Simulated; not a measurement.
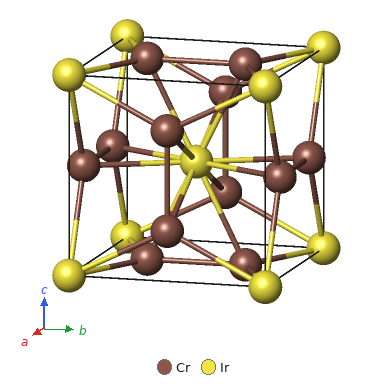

An orthographic ball-and-stick view of the structure, slightly off an axis. The frame is the conventional unit cell; atoms at its boundary are shown with their periodic copies.

Q: What is the formula unit?

A: Cr3Ir. The cell holds 6 Cr, 2 Ir, counting shared atoms by their share.

Q: Identify the structure type.

A: Cr₃Si (A15) type.

Q: What surrounds each Ir atom?

A: Each Ir has twelve Cr. Not all metal-metal contacts are counted.

Its origin is a structure as deposited in the Crystallography Open Database. It went into a calculation with the program.

At this level of theory the cell isn't at rest (stretched, at -20 GPa), so its distances can differ from those at equilibrium, the more so the softer the solid.

Time and hardware: the run behind this (8 atoms in its input) needed 21 s (wall time) on 2 threads (processor not recorded). The program was a development build.
